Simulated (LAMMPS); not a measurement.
## Run report: GeSi7, geometry relaxation

GeSi7 (P-43m, 8 atoms in the cell), computed with classical potential SiCGe.tersoff (style tersoff) (LAMMPS 22 Jul 2025 update 4).

The structure derives from a Materials Project entry. The geometry comes from this level: r2SCAN.

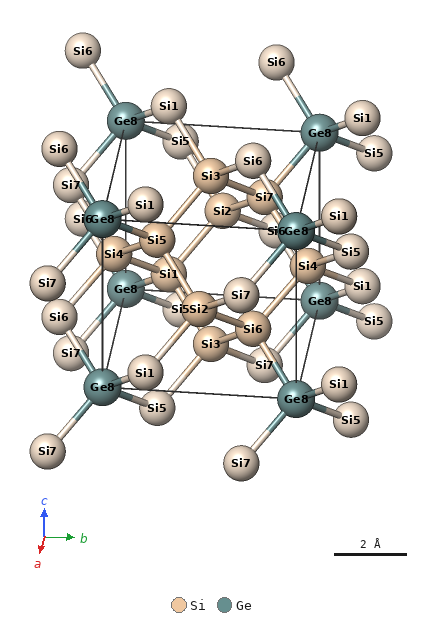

Fig. 1: The input geometry (ball-and-stick view of the cell of the calculation, seen at an oblique angle; neighbours outside the cell are drawn fainter; atoms are numbered from 1 in the order of the input). An atom can appear more than once, as a periodic image. Near neighbours in the periodic cell (some may lie outside the picture): Si has 1 Ge at 2.39 Å and 3 Si at 2.36 Å; Si has 4 Si at 2.36 Å; Ge has 4 Si at 2.39 Å.

### Summary

- outcome: converged
- space group (tolerance 0.01 Å): P-43m (215)
- potential energy: −36.2333 eV
- pressure: 0.00 GPa
- final volume: 162.68 Å³
- final cell: a = 5.459 Å, b = 5.459 Å, c = 5.459 Å, α = 90.00°, β = 90.00°, γ = 90.00°
- hardware: 1 thread of Arm Neoverse V2, 24 GiB of memory available, shared host
- peak memory: 0.029 GiB

### Input
```
units metal
boundary p p p
atom_style atomic
read_data data.lmp
pair_style tersoff
pair_coeff * * SiCGe.tersoff Si(D) Ge
thermo_style custom step pe press pxx pyy pzz pyz pxz pxy vol fmax
thermo_modify format float %.8f
dump 1 all custom 10 dump.lmp id type x y z fx fy fz
dump_modify 1 sort id format float %.8f
thermo 10
fix 1 all box/relax tri 0.0 vmax 0.001
min_style cg
minimize 0.0 1.0e-6 400 4000
minimize 0.0 1.0e-6 400 4000
unfix 1
undump 1
write_dump all custom end.lmp id type x y z modify sort id format float %.8f
run 0
```

### File data.lmp
```
crystal

8 atoms
2 atom types

0.0 5.46840630 xlo xhi
0.0 5.46840630 ylo yhi
0.0 5.46840630 zlo zhi
0.00000000 0.00000000 -0.00000000 xy xz yz

Masses

1 28.0850
2 72.6300

Atoms

1 1 1.38072703 1.38072703 1.38072703
2 1 0.00000000 2.73420315 2.73420315
3 1 2.73420315 2.73420315 0.00000000
4 1 2.73420315 0.00000000 2.73420315
5 1 4.08767927 1.38072703 4.08767927
6 1 4.08767927 4.08767927 1.38072703
7 1 1.38072703 4.08767927 4.08767927
8 2 0.00000000 0.00000000 0.00000000
```

Launch command:
```bash
lmp -in in.lmp -log none -nocite
```

### Log
```
using 1 OpenMP thread(s) per MPI task
Reading data file ...
  triclinic box = (0 0 0) to (5.4684063 5.4684063 5.4684063) with tilt (0 0 -0)
  1 by 1 by 1 MPI processor grid
  reading atoms ...
  8 atoms
  read_data CPU = 0.000 seconds
Neighbor list info ...
  max neighbors/atom: 2000, page size: 100000
  master list distance cutoff = 5.1
  ghost atom cutoff = 5.1
  binsize = 2.55, bins = 3 3 3
  1 neighbor lists, perpetual/occasional/extra = 1 0 0
  (1) pair tersoff, perpetual
      attributes: full, newton on
      pair build: full/bin/atomonly
      stencil: full/bin/3d
      bin: standard
Setting up cg style minimization ...
  Unit style    : metal
  Current step  : 0
WARNING: Energy due to 6 extra global DOFs will be included in minimizer energies
 (src/src/min.cpp:222)
Per MPI rank memory allocation (min/avg/max) = 4.184 | 4.184 | 4.184 Mbytes
   Step         PotEng         Press           Pxx            Pyy            Pzz            Pyz            Pxz            Pxy           Volume          Fmax
         0  -36.23144259 -4888.16932245 -4888.16932245 -4888.16932245 -4888.16932245 -0.00000000 -0.00000000 0.00000000 163.52430986 0.03852847
         8  -36.23327112 -0.00006980 -0.00006980 -0.00006980 -0.00006980 0.00000001 -0.00000002 0.00000002 162.67957684 0.00000000
Loop time of 0.000302018 on 1 procs for 8 steps with 8 atoms

100.3% CPU use with 1 MPI tasks x 1 OpenMP threads

Minimization stats:
  Stopping criterion = force tolerance
  Energy initial, next-to-last, final =
     -36.2314425940049  -36.2332711166681  -36.2332711166694
  Force two-norm initial, final = 0.87437585 1.2297231e-08
  Force max component initial, final = 0.4989054 7.099547e-09
  Final line search alpha, max atom move = 1 7.099547e-09
  Iterations, force evaluations = 8 15

MPI task timing breakdown:
Section |  min time  |  avg time  |  max time  |%varavg| %total
---------------------------------------------------------------
Pair    | 0.00018423 | 0.00018423 | 0.00018423 |   0.0 | 61.00
Neigh   | 0          | 0          | 0          |   0.0 |  0.00
Comm    | 9.009e-06  | 9.009e-06  | 9.009e-06  |   0.0 |  2.98
Output  | 0          | 0          | 0          |   0.0 |  0.00
Modify  | 0          | 0          | 0          |   0.0 |  0.00
Other   |            | 0.0001088  |            |       | 36.02

Nlocal:              8 ave           8 max           8 min
Histogram: 1 0 0 0 0 0 0 0 0 0
Nghost:            162 ave         162 max         162 min
Histogram: 1 0 0 0 0 0 0 0 0 0
Neighs:              0 ave           0 max           0 min
Histogram: 1 0 0 0 0 0 0 0 0 0
FullNghs:          224 ave         224 max         224 min
Histogram: 1 0 0 0 0 0 0 0 0 0

Total # of neighbors = 224
Ave neighs/atom = 28
Neighbor list builds = 0
Dangerous builds = 0
Setting up cg style minimization ...
  Unit style    : metal
  Current step  : 8
WARNING: Energy due to 6 extra global DOFs will be included in minimizer energies
 (src/src/min.cpp:222)
Per MPI rank memory allocation (min/avg/max) = 5.436 | 5.436 | 5.436 Mbytes
   Step         PotEng         Press           Pxx            Pyy            Pzz            Pyz            Pxz            Pxy           Volume          Fmax
         8  -36.23327112 -0.00006980 -0.00006980 -0.00006980 -0.00006980 0.00000001 -0.00000002 0.00000002 162.67957684 0.00000000
         9  -36.23327112 0.00000002 0.00000002 0.00000002 0.00000002 0.00000001 -0.00000001 0.00000001 162.67957683 0.00000000
Loop time of 6.8036e-05 on 1 procs for 1 steps with 8 atoms

98.5% CPU use with 1 MPI tasks x 1 OpenMP threads

Minimization stats:
  Stopping criterion = force tolerance
  Energy initial, next-to-last, final =
     -36.2332711166694  -36.2332711166694  -36.2332711166682
  Force two-norm initial, final = 1.2276111e-08 7.1492839e-11
  Force max component initial, final = 7.0873238e-09 2.0746294e-11
  Final line search alpha, max atom move = 1 2.0746294e-11
  Iterations, force evaluations = 1 2

MPI task timing breakdown:
Section |  min time  |  avg time  |  max time  |%varavg| %total
---------------------------------------------------------------
Pair    | 3.233e-05  | 3.233e-05  | 3.233e-05  |   0.0 | 47.52
Neigh   | 0          | 0          | 0          |   0.0 |  0.00
Comm    | 1.717e-06  | 1.717e-06  | 1.717e-06  |   0.0 |  2.52
Output  | 0          | 0          | 0          |   0.0 |  0.00
Modify  | 0          | 0          | 0          |   0.0 |  0.00
Other   |            | 3.399e-05  |            |       | 49.96

Nlocal:              8 ave           8 max           8 min
Histogram: 1 0 0 0 0 0 0 0 0 0
Nghost:            162 ave         162 max         162 min
Histogram: 1 0 0 0 0 0 0 0 0 0
Neighs:              0 ave           0 max           0 min
Histogram: 1 0 0 0 0 0 0 0 0 0
FullNghs:          224 ave         224 max         224 min
Histogram: 1 0 0 0 0 0 0 0 0 0

Total # of neighbors = 224
Ave neighs/atom = 28
Neighbor list builds = 0
Dangerous builds = 0
WARNING: No fixes with time integration, atoms won't move
Setting up Verlet run ...
  Unit style    : metal
  Current step  : 9
  Time step     : 0.001
Per MPI rank memory allocation (min/avg/max) = 3.059 | 3.059 | 3.059 Mbytes
   Step         PotEng         Press           Pxx            Pyy            Pzz            Pyz            Pxz            Pxy           Volume          Fmax
         9  -36.23327112 0.00000002 0.00000002 0.00000002 0.00000002 0.00000001 -0.00000001 0.00000001 162.67957683 0.00000000
Loop time of 9.73e-07 on 1 procs for 0 steps with 8 atoms

102.8% CPU use with 1 MPI tasks x 1 OpenMP threads

MPI task timing breakdown:
Section |  min time  |  avg time  |  max time  |%varavg| %total
---------------------------------------------------------------
Pair    | 0          | 0          | 0          |   0.0 |  0.00
Neigh   | 0          | 0          | 0          |   0.0 |  0.00
Comm    | 0          | 0          | 0          |   0.0 |  0.00
Output  | 0          | 0          | 0          |   0.0 |  0.00
Modify  | 0          | 0          | 0          |   0.0 |  0.00
Other   |            | 9.73e-07   |            |       |100.00

Nlocal:              8 ave           8 max           8 min
Histogram: 1 0 0 0 0 0 0 0 0 0
Nghost:            162 ave         162 max         162 min
Histogram: 1 0 0 0 0 0 0 0 0 0
Neighs:              0 ave           0 max           0 min
Histogram: 1 0 0 0 0 0 0 0 0 0
FullNghs:          224 ave         224 max         224 min
Histogram: 1 0 0 0 0 0 0 0 0 0

Total # of neighbors = 224
Ave neighs/atom = 28
Neighbor list builds = 0
Dangerous builds = 0
```

### Trajectory as extended XYZ (Å, eV, eV/Å), 3 frames, from step=0 to step=9
```
8
Lattice="5.4684 0.0000 0.0000 0.0000 5.4684 0.0000 0.0000 0.0000 5.4684" Properties=species:S:1:pos:R:3:forces:R:3 step=0 energy=-36.23144 pressure_GPa=-0.49
Si    1.3807    1.3807    1.3807    0.0385   0.0385   0.0385
Si    0.0000    2.7342    2.7342    0.0000   0.0000   0.0000
Si    2.7342    2.7342    0.0000    0.0000   0.0000   0.0000
Si    2.7342    0.0000    2.7342    0.0000   0.0000   0.0000
Si    4.0877    1.3807    4.0877   -0.0385   0.0385  -0.0385
Si    4.0877    4.0877    1.3807   -0.0385  -0.0385   0.0385
Si    1.3807    4.0877    4.0877    0.0385  -0.0385  -0.0385
Ge    0.0000    0.0000    0.0000    0.0000   0.0000   0.0000
8
Lattice="5.4590 0.0000 0.0000 0.0000 5.4590 0.0000 0.0000 0.0000 5.4590" Properties=species:S:1:pos:R:3:forces:R:3 step=8 energy=-36.23327 pressure_GPa=-0.00
Si    1.3854    1.3854    1.3854    0.0000   0.0000   0.0000
Si    0.0047    2.7342    2.7342    0.0000   0.0000   0.0000
Si    2.7342    2.7342    0.0047    0.0000   0.0000   0.0000
Si    2.7342    0.0047    2.7342    0.0000   0.0000   0.0000
Si    4.0830    1.3854    4.0830    0.0000   0.0000   0.0000
Si    4.0830    4.0830    1.3854    0.0000   0.0000   0.0000
Si    1.3854    4.0830    4.0830    0.0000   0.0000   0.0000
Ge    0.0047    0.0047    0.0047    0.0000   0.0000   0.0000
8
Lattice="5.4590 0.0000 0.0000 0.0000 5.4590 0.0000 0.0000 0.0000 5.4590" Properties=species:S:1:pos:R:3:forces:R:3 step=9 energy=-36.23327 pressure_GPa=0.00
Si    1.3854    1.3854    1.3854    0.0000   0.0000   0.0000
Si    0.0047    2.7342    2.7342    0.0000   0.0000   0.0000
Si    2.7342    2.7342    0.0047    0.0000   0.0000   0.0000
Si    2.7342    5.4637    2.7342    0.0000   0.0000   0.0000
Si    4.0830    1.3854    4.0830    0.0000   0.0000   0.0000
Si    4.0830    4.0830    1.3854    0.0000   0.0000   0.0000
Si    1.3854    4.0830    4.0830    0.0000   0.0000   0.0000
Ge    0.0047    5.4637    0.0047    0.0000   0.0000   0.0000
```

Run time: the LAMMPS run behind this (8 atoms in its input) took 0.12 s on one thread of Arm Neoverse V2. The machine was shared, so the time is rough.
